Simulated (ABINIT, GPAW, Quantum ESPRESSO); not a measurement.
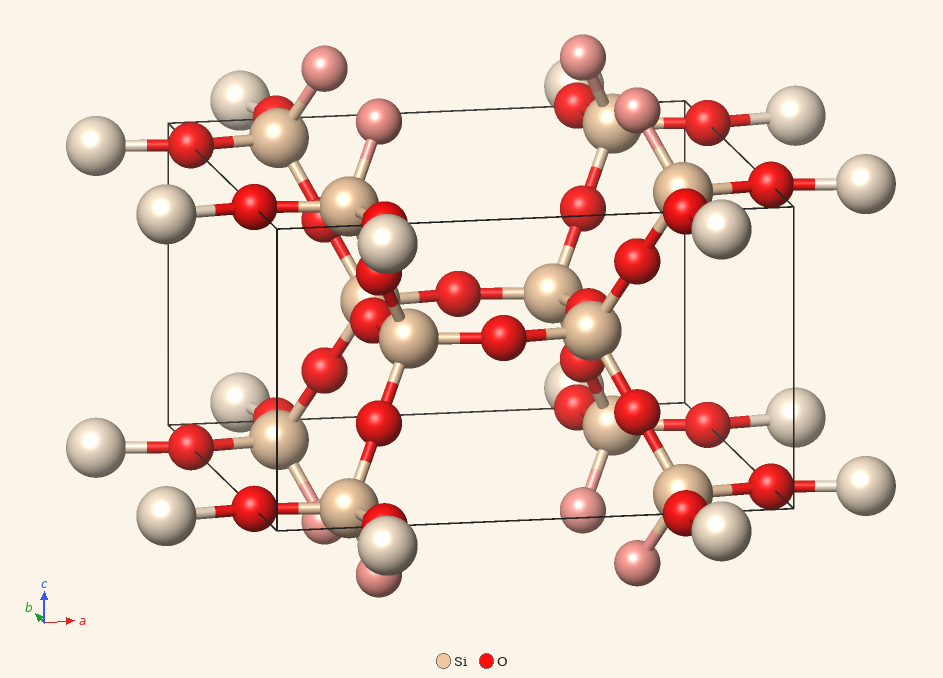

SiO₂, space group I4/mmm (No. 139), a = 8.944 Å, b = 8.944 Å, c = 5.224 Å, α = 90.00°, β = 90.00°, γ = 90.00°. We look at a ball-and-stick model of the crystal slightly off an axis. The wireframe shows the conventional unit cell. Bonded atoms from the next cells complete the picture, in fainter colours. The cell is a structure listed in the Materials Project. It needn't be the stable form of this composition.

One fixed geometry in three programs or potential sets. Alike in all runs: functional PBE; k mesh 6 × 6 × 6 on the run's cell of 12 atoms; occupations fermi-dirac, width 0.05 eV; no spin polarisation; no spin-orbit coupling.

| program | gap (eV) | pressure (GPa) |
| --- | --- | --- |
| GPAW (PAW data 1.2.1) | 5.47 | 6.4 |
| Quantum ESPRESSO (SSSP 1.3 efficiency) | 5.44 | 4.0 |
| ABINIT (JTH PAW PBE v2.0) | ? | ? |

What does ABINIT (JTH PAW PBE v2.0) give?

Answer. A gap of 5.44 eV and a pressure of 2.1 GPa. The other rows span 5.44 to 5.47 eV and 4.0 to 6.4 GPa.

Gaps are the least found among the computed k-points, which can miss the band edges. Plane-wave pressures hold the error of each finite cutoff.

Wall time of the runs with 12 atoms in the input: PBE single point in Quantum ESPRESSO, 3.1 min on 2 threads of Arm Neoverse V2. The hosts were shared with other jobs. The version of Quantum ESPRESSO was 7.5.
